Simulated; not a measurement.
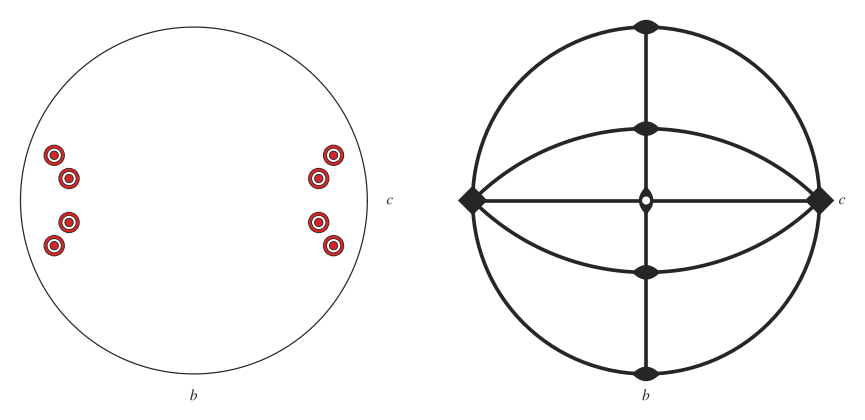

Stereographic projection: filled dots lie in the upper hemisphere, open rings in the lower; heavy lines are mirror planes (a heavy rim: a mirror in the plane of the page); lens, triangle, square and hexagon are 2-, 3-, 4- and 6-fold axes, a lens in an open square is −4, a triangle in an open hexagon −6; thin dashed diameters join the ends of axes that lie in the page; a small open circle marks inversion. The a axis points at the viewer. Left: one general form; right: the symmetry elements. Computed from the symmetry operations of a computed or model structure of composition K2MgH4.

### Identify the point group and its elements.

4/mmm (D4h), order 16, tetragonal system: one fourfold axis, four twofold axes, five mirror planes, an inversion centre.

### Can such a crystal be piezoelectric, pyroelectric or chiral?

It is centrosymmetric, so neither piezoelectric nor pyroelectric; it is not chiral.

The calculation behind this (7 atoms in its input) took 28 s (wall time) on 2 threads of Arm Neoverse V2. The host was shared with other jobs. The program was a development build.
